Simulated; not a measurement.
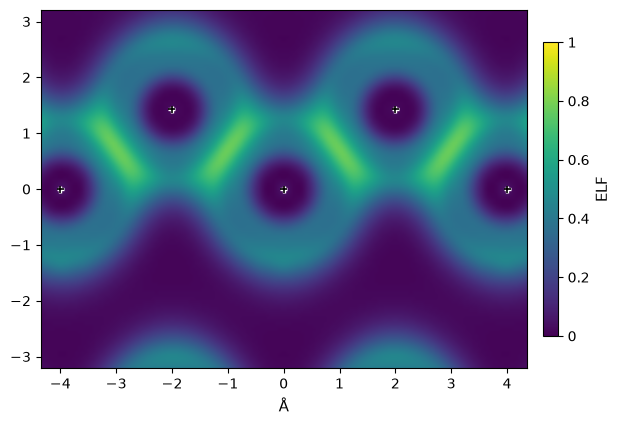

The electron localisation function on a plane through atoms (crosses mark nuclei in the plane).

These are results of DFT PBE, scalar-relativistic, plane waves, PAW, not measurements.

Candidates:
A. Ge₂₅H₁₂ (slab), a = 8.15 Å, b = 8.15 Å, c = 29.40 Å, α = 90.00°, β = 90.00°, γ = 90.00°. Relaxed with some atoms or directions held in place (force components of up to 0.4 eV/Å remain).
B. Ge, a = 4.00 Å, b = 4.00 Å, c = 5.71 Å, α = 90.00°, β = 90.00°, γ = 90.00°. Space group I4₁/amd; a generated structure, not necessarily the stable one.
C. SiNi, a = 5.15 Å, b = 3.39 Å, c = 5.61 Å, α = 90.00°, β = 90.00°, γ = 90.00°. Space group Pnma; computed without spin polarisation.

> Which system is this?

Candidate B: Ge on the (100) plane of the conventional cell, which holds Ge. Ge–Ge (2.46 Å): the ELF peaks at about 0.75 between the atoms (a covalent bond).

Run times: 3 timed runs behind this (inputs of 4 to 37 atoms) took 4.9 s to 25 min of wall time each, on 4 to 12 threads of various AMD EPYC and Arm Neoverse processors. The hosts were shared, and the program was a development build.
